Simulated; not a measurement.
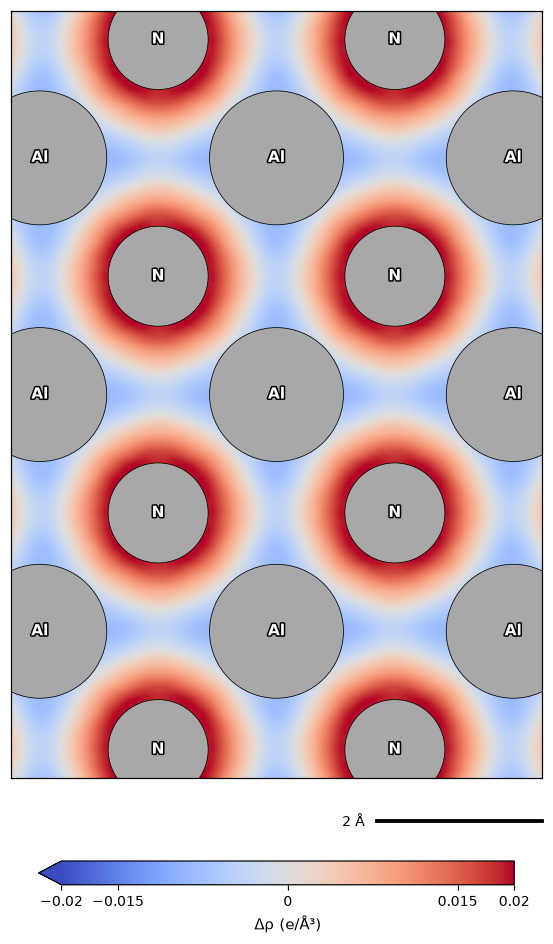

AlN. Difference of the valence pseudo-densities of two functionals at the same geometry, on the (110) plane of the calculation cell: one of PBE and r2SCAN less the other.

Space group Fm-3m; a cell that goes back to a database of computed crystals (as listed there, or changed since), not necessarily the ambient phase.

Both computed with an electronic-structure code (plane waves, PAW), on the same k-point mesh. Grey discs cover the atomic cores.

Q: Which was subtracted from which, and what does the map show?

A: It is r2SCAN less PBE. Against PBE, r2SCAN gives less density around Al (−0.005 e/Å³ on average at 1.0 Å from the nucleus), more density around N (+0.016 e/Å³ on average at 0.8 Å from the nucleus) and a change of +0.006 e/Å³ at the midpoint of Al–N.

Time and hardware: of two timed runs behind this (inputs of 2 atoms), the shorter took 0.64 s of wall time and the longer 1.9 s, on one thread of AMD EPYC 7R13 (Zen 3) or Arm Neoverse V2. The hosts were shared, so the times are rough. The program was a development build.
